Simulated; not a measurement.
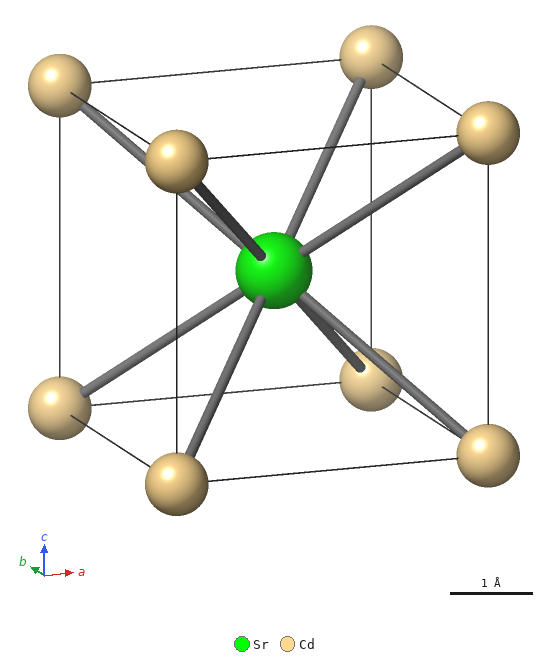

Normal modes of a crystal of SrCd, space group Pm-3m (No. 221), at the zone centre. Style: ball-and-stick. Shown: the cell of the calculation, slightly off an axis.

Theory: DFT PBE, scalar-relativistic, plane waves, PAW. Settings: plane-wave cutoff 420 eV; k-point mesh 10 × 10 × 10; occupations fermi dirac; smearing width 0.15 eV; no spin polarisation.

The frequencies depend somewhat on the k-mesh and the smearing.

Q: List the optical modes.

A: The calculation's cell holds 2 atoms, so there are 3 optical modes, in 1 level. The optical modes span T₁u. No level is unstable.

```csv
level,symmetry,frequency (cm⁻¹),activity
1,T₁u,97,infrared-active
```

In this calculation the crystal has no gap, so free carriers would screen its infrared response.

The modes drawn as arrows (one member of each degenerate set):

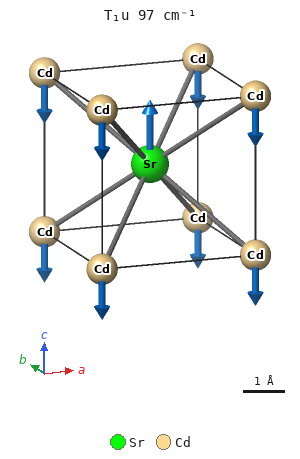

Cost: the PBE phonon run behind this took 52 s of wall time on one thread (processor not recorded). The program was a development build.
